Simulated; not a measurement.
Input

```
crystal:
  lattice:
    - [-4.3797259441, -4.3797259441, 4.3797259441]
    - [4.3797259441, 4.3797259441, 4.3797259441]
    - [-4.3797259441, 4.3797259441, -4.3797259441]
  atoms:
    - { symbol: Hf, position: [-0.0062379506, 0.2551506738, 0.0100325629] }
    - { symbol: Si, position: [0.25, 0.25, 0.75] }
    - { symbol: Si, position: [0.0, 0.5, 0.75] }
    - { symbol: Si, position: [0.5, 0.25, 0.5] }
    - { symbol: Si, position: [0.25, 0.5, 0.5] }
    - { symbol: Si, position: [0.0, 0.75, 0.5] }
    - { symbol: Si, position: [0.75, 0.25, 0.25] }
    - { symbol: Si, position: [0.5, 0.5, 0.25] }
    - { symbol: Si, position: [0.25, 0.75, 0.25] }
    - { symbol: Si, position: [0.0, 0.0, 0.25] }
    - { symbol: Si, position: [0.75, 0.5, 0.0] }
    - { symbol: Si, position: [0.5, 0.75, 0.0] }
    - { symbol: Si, position: [0.25, 0.0, 0.0] }
    - { symbol: Si, position: [0.75, 0.75, 0.75] }
    - { symbol: Si, position: [0.5, 0.0, 0.75] }
    - { symbol: Si, position: [0.75, 0.0, 0.5] }
    - { symbol: C, position: [0.2375499744, 0.496641655, 0.225169545] }
    - { symbol: C, position: [0.5, 0.5, 0.0] }
    - { symbol: C, position: [0.25, 0.75, 0.0] }
    - { symbol: C, position: [0.75, 0.5, 0.75] }
    - { symbol: C, position: [0.5, 0.75, 0.75] }
    - { symbol: C, position: [0.25, 0.0, 0.75] }
    - { symbol: C, position: [0.0, 0.5, 0.5] }
    - { symbol: C, position: [0.75, 0.75, 0.5] }
    - { symbol: C, position: [0.5, 0.0, 0.5] }
    - { symbol: C, position: [0.25, 0.25, 0.5] }
    - { symbol: C, position: [0.0, 0.75, 0.25] }
    - { symbol: C, position: [0.75, 0.0, 0.25] }
    - { symbol: C, position: [0.5, 0.25, 0.25] }
    - { symbol: C, position: [0.0054463542, 0.0036150272, 0.006329055] }
    - { symbol: C, position: [0.7514721622, 0.2596729758, 0.0006862819] }
    - { symbol: C, position: [0.0010359834, 0.2406163798, 0.7584136103] }
  host:
    lattice:
      - [0.0, 2.189862972, 2.189862972]
      - [2.189862972, 0.0, 2.189862972]
      - [2.189862972, 2.189862972, 0.0]
    atoms:
      - { symbol: Si, position: [0.25, 0.25, 0.25] }
      - { symbol: C, position: [0.0, 0.0, 0.0] }
basis:
  ecutwfc: 420
  xc_grid: 2
kpoints:
  mp_grid: { grid: [2, 2, 2], shift: [0.5, 0.5, 0.5] }
hamiltonian:
  xc: pbe
scf:
  occupations: { method: gaussian, width: 0.01 }
output:
  forces: true
  stress: false
  eigenvalues: true
  charged_corrections:
    defect_position: [0.0, 0.25, 0.0]
    epsilon: [[10.3878, 0.0, 0.0], [0.0, 10.3878, 0.0], [0.0, 0.0, 10.3878]]
  write_density: true
  write_potential: true
  elf: true
  volumetric_format: npy
relax:
  adjacent_minimum: "off"
  f_tol: 0.025
  max_steps: 45
```

Launched as:

```sh
dft run input.yaml --threads 4 --pin off --max-ram 10240MiB --backend cpu --events-out ev --progress --plain --runs-dir out
```

The fields are those of the run's last geometry, not of the input's.

These are results of an electronic-structure code, DFT PBE, scalar-relativistic, plane waves, PAW, not measurements.

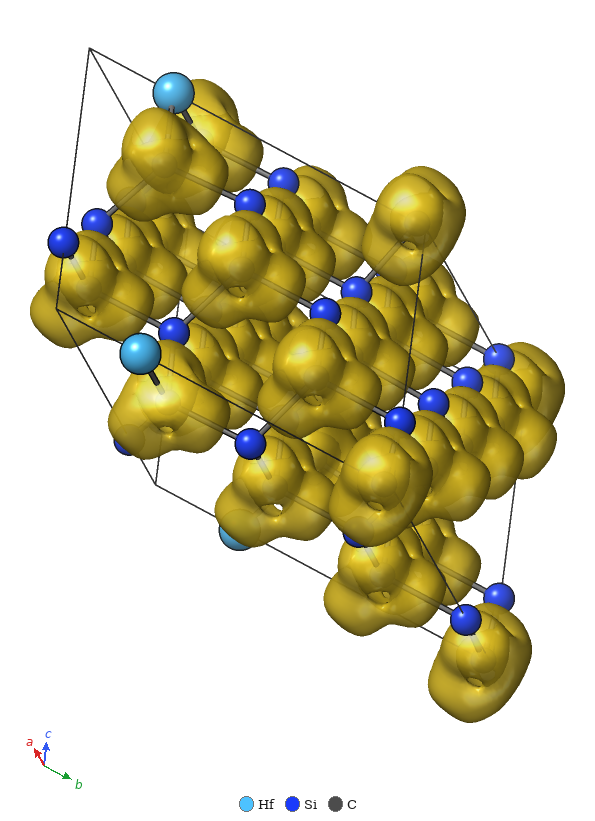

HfSi₁₅C₁₆ (cell with a defect). Isosurface of the electron localisation function at 0.7 (yellow), seen at an oblique angle. Only the valence region is drawn (cores and ρ < 0.01 e/Å³ removed). Sticks mark near contacts.

**Where are the electrons localised?**

The ELF exceeds this value in 16 regions on C in which the atom's valence shell and bonds are merged, counted in one cell of 32 atoms. Regions shared between cells count once. Profiles from the grid: Si–C (1.86 Å): the ELF peaks at about 0.90 between the atoms: localised, covalent bonding. Hf–C (2.09 Å): the ELF peaks at about 0.85 in the valence shell of C, 0.6 Å from its nucleus, and is about 0.35 at the midpoint.

**Does the calculation make it a metal, or give it a gap?**

It is gapped, with a Kohn–Sham gap of 2.4 eV on the k-point mesh (the band edges may lie off the mesh, which would make the gap smaller).

Run time: the PBE relaxation behind this (32 atoms in its input) needed 15 s (wall time) on 4 threads of Intel Xeon 6975P-C (Granite Rapids), with a peak memory of 1.1 GiB. The machine was shared, so the time is rough. The program was a development build.
